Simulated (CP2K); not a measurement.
## BN: 6 runs along one coordinate

System: BN (P6₃/mmc, 4 atoms in the cell).
Method: Kohn-Sham DFT of a periodic cell, PBE, GTH-PBE with UZH-TZVP basis, no spin polarisation (CP2K 2026.2).

The 6 runs differ only in the geometry, by an even scaling of the cell at fixed fractional positions. The structure derives from an entry of the Crystallography Open Database.

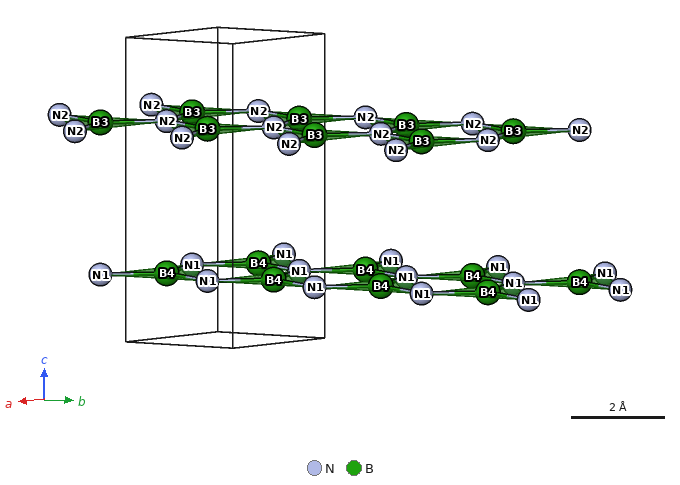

Figure 1. The structure of run 4 (polyhedral view of the cell of the calculation, repeated 2 × 4 × 1, seen at an oblique angle; polyhedra are completed across the faces of the cell; atoms are numbered from 1 in the order of the input). An atom can appear more than once, as a periodic image.

**Input of run 4**
```
&GLOBAL
  PROJECT bn_eos
  RUN_TYPE ENERGY_FORCE
  PRINT_LEVEL LOW
&END GLOBAL
&FORCE_EVAL
  METHOD QS
  STRESS_TENSOR ANALYTICAL
  &DFT
    BASIS_SET_FILE_NAME BASIS_MOLOPT_UZH
    POTENTIAL_FILE_NAME POTENTIAL_UZH
    WFN_RESTART_FILE_NAME previous-RESTART.kp
    &MGRID
      CUTOFF 450
      REL_CUTOFF 60
      NGRIDS 5
    &END MGRID
    &QS
      METHOD GPW
      EPS_DEFAULT 1.0E-10
    &END QS
    &KPOINTS
      SCHEME MONKHORST-PACK 12 12 4
      GAMMA_CENTERED T
      SYMMETRY T
      SYMMETRY_BACKEND SPGLIB
    &END KPOINTS
    &SCF
      SCF_GUESS RESTART
      EPS_SCF 1.0E-6
      MAX_SCF 100
      ADDED_MOS 14
      CHOLESKY OFF
      EPS_EIGVAL 1.0E-7
      &DIAGONALIZATION ON
        ALGORITHM STANDARD
      &END DIAGONALIZATION
      &MIXING ON
        METHOD BROYDEN_MIXING
        ALPHA 0.4
        BETA 1.5
        NBUFFER 8
      &END MIXING
      &SMEAR ON
        METHOD FERMI_DIRAC
        ELECTRONIC_TEMPERATURE [K] 580.226
      &END SMEAR
    &END SCF
    &XC
      &XC_FUNCTIONAL
        &GGA_X_PBE
        &END GGA_X_PBE
        &GGA_C_PBE
        &END GGA_C_PBE
      &END XC_FUNCTIONAL
    &END XC
    &PRINT
      &KPOINTS ON
      &END KPOINTS
      &MULLIKEN ON
      &END MULLIKEN
      &MO ON
        ENERGIES T
        OCCUPATION_NUMBERS T
        &EACH
          QS_SCF 0
        &END EACH
        ADD_LAST NUMERIC
      &END MO
    &END PRINT
  &END DFT
  &SUBSYS
    &CELL
      ABC 2.5147851179 2.5147851180 6.6796463138
      ALPHA_BETA_GAMMA 90.0000000000 90.0000000000 120.0000000005
      PERIODIC XYZ
    &END CELL
    &COORD
      SCALED
      N   0.6666666667 0.3333333333 0.2500000000
      N   0.3333333333 0.6666666667 0.7500000000
      B   0.6666666667 0.3333333333 0.7500000000
      B   0.3333333333 0.6666666667 0.2500000000
    &END COORD
    &KIND N
      BASIS_SET TZVP-MOLOPT-PBE-GTH-q5
      POTENTIAL GTH-PBE-q5
    &END KIND
    &KIND B
      BASIS_SET TZVP-MOLOPT-PBE-GTH-q3
      POTENTIAL GTH-PBE-q3
    &END KIND
    &PRINT
      &ATOMIC_COORDINATES ON
      &END ATOMIC_COORDINATES
      &CELL ON
      &END CELL
      &SYMMETRY ON
      &END SYMMETRY
    &END PRINT
  &END SUBSYS
  &PRINT
    &FORCES ON
    &END FORCES
    &STRESS_TENSOR ON
    &END STRESS_TENSOR
  &END PRINT
&END FORCE_EVAL
```

Command:
```bash
OMP_NUM_THREADS=1 mpirun -n 2 cp2k.psmp -i bn_eos.inp -o bn_eos.out
```

Lattice vectors (Å) and fractional positions of run 4:
```
   2.514785    0.000000    0.000000
  -1.257393    2.177868    0.000000
   0.000000    0.000000    6.679646
N   0.666667  0.333333  0.250000
N   0.333333  0.666667  0.750000
B   0.666667  0.333333  0.750000
B   0.333333  0.666667  0.250000
```

Run 5 has the same physical settings and fractional positions; its lattice vectors (Å) are:
```
   2.531115    0.000000    0.000000
  -1.265558    2.192010    0.000000
   0.000000    0.000000    6.723022
```

**Results, with one run withheld**

```tsv
run	volume per atom (Å³)	free energy per atom, from the lowest run given (meV)	pressure (GPa)	gap on the mesh (eV)
1	8.429	48.52	22.58	4.36
2	8.608	26.83	16.27	4.34
3	8.787	11.90	10.50	4.32
4	9.146	0.00	0.41	4.27
5	9.325	?	?	?
6	9.505	8.83	−8.04	4.23
```

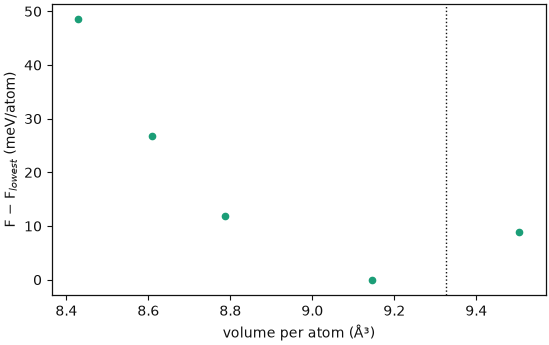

Figure 2. Free energy per atom of the runs given; the dotted line marks run 5.

Fit the runs given and predict run 5.

A cubic polynomial in V^(−2/3) (the Birch–Murnaghan form), fitted to the 5 runs given, misses them by under 0.01 meV per atom. With x = V^(−2/3) − 0.23318 Å⁻², it reads F = 6.562 + 2742.6 x + 2.8454e+05 x² − 2.4303e+05 x³ (meV per atom). At run 5 it gives 2.04 meV per atom, and the run itself gives 2.05. The slope of the fit gives a pressure −dF/dV of −3.99 GPa there, and the run prints −4.01 GPa. The fit has its minimum at 9.162 Å³ per atom, where V d²F/dV² gives 234 GPa. Cell shape and fractional positions are held, so this is the stiffness under even scaling; the relaxed bulk modulus wasn't computed and can be far lower in a crystal of layers, chains or molecules like this one. The gap on the mesh goes, without turning, from 4.36 eV in run 1 to 4.23 eV in run 6; run 5 has 4.25 eV. These are gaps of this functional on this mesh, which can miss the band edges; they aren't the measured gap.

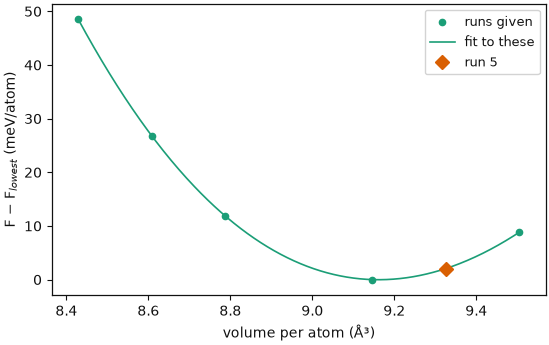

Figure 3. The fit and the withheld run.

**Some lines of the output (run 5)**
```
[...]
 MO| Band gap:            0.174708 a.u.          4.754043 eV
 MO| Band gap:            0.170125 a.u.          4.629328 eV
 MO| Band gap:            0.192761 a.u.          5.245296 eV
 MO| Band gap:            0.175349 a.u.          4.771485 eV
 MO| Band gap:            0.173467 a.u.          4.720285 eV
 MO| Band gap:            0.186991 a.u.          5.088282 eV
 MO| Band gap:            0.189303 a.u.          5.151203 eV
 MO| Band gap:            0.181410 a.u.          4.936421 eV
 MO| Band gap:            0.214308 a.u.          5.831611 eV
 MO| Band gap:            0.222465 a.u.          6.053573 eV
 MO| Band gap:            0.212379 a.u.          5.779118 eV
 MO| Band gap:            0.251326 a.u.          6.838920 eV
 MO| Band gap:            0.263660 a.u.          7.174542 eV
 MO| Band gap:            0.253837 a.u.          6.907259 eV
```

Run times: 6 timed runs behind this (PBE single point; inputs of 4 atoms) took 31 to 49 s of wall time each (median 34 s), on 2 MPI ranks of Intel Xeon Platinum 8488C (Sapphire Rapids). The hosts were shared with other jobs, which can slow a run.
